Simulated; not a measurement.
```yaml
crystal:
  lattice:
    - [1.59656, 2.79781, -0.04439]
    - [3.24940, -0.03249, -0.03249]
    - [0.05204, 0.05204, -5.20380]
  atoms:
    - { symbol: Zn, position: [0.66667, 0.66667, 0.00000] }
    - { symbol: Zn, position: [0.33333, 0.33333, 0.50000] }
    - { symbol: O, position: [0.66667, 0.66667, 0.61790] }
    - { symbol: O, position: [0.33333, 0.33333, 0.11790] }
```

Space group P1; changed on purpose from its base cell (equal xy, yz and zx shear strains of -2 %, PAW files); computed pressure about 5 GPa in this cell.

Computed with DFT, PBE, PAW with the program's default frozen-core files, scalar-relativistic.

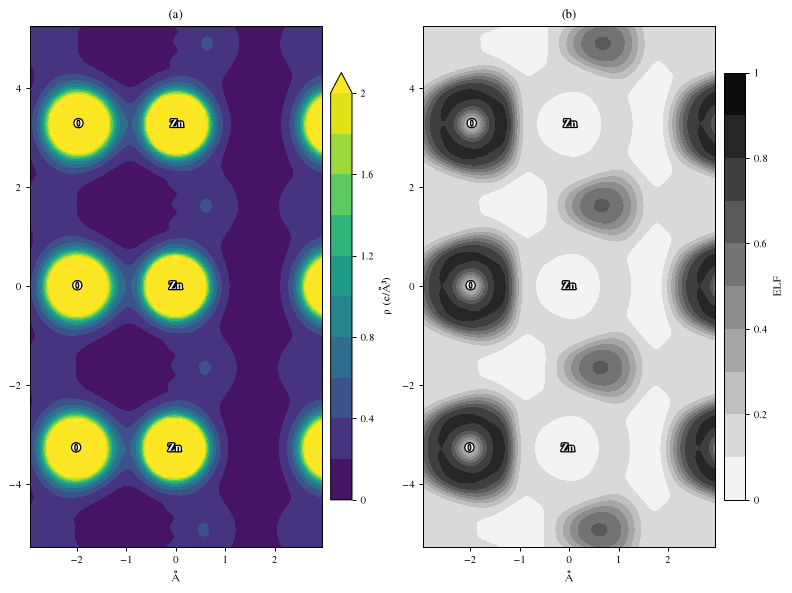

ZnO. (a) valence electron density; (b) electron localisation function on the (110) plane of the conventional cell.

In a PAW calculation such maps are meaningful between the atoms, not at the nuclei.

Describe what can be read from this map.

- The plane passes through Zn and O nuclei.
- Atoms just off the plane (Zn, 0.9 Å away and O, 0.9 Å away) can leave unmarked features too.
- Zn–O (1.99 Å): ρ at the midpoint is about 0.59 e/Å³; the ELF peaks at about 0.85 in the valence shell of O, 0.6 Å from its nucleus, and is about 0.25 at the midpoint: no localised pair shows between them.
- Between the atoms the lowest density in this plane is 0.04 e/Å³.

The run behind this (4 atoms in its input) took 46 s of wall time on one thread of Intel Xeon Platinum 8488C (Sapphire Rapids), with a peak memory of 0.68 GiB. The command was `dft run input.yaml --threads 1 --pin off --max-ram 4096MiB --backend cpu --events-out ev --progress --plain --runs-dir out`. The host was shared, and the program was a development build.
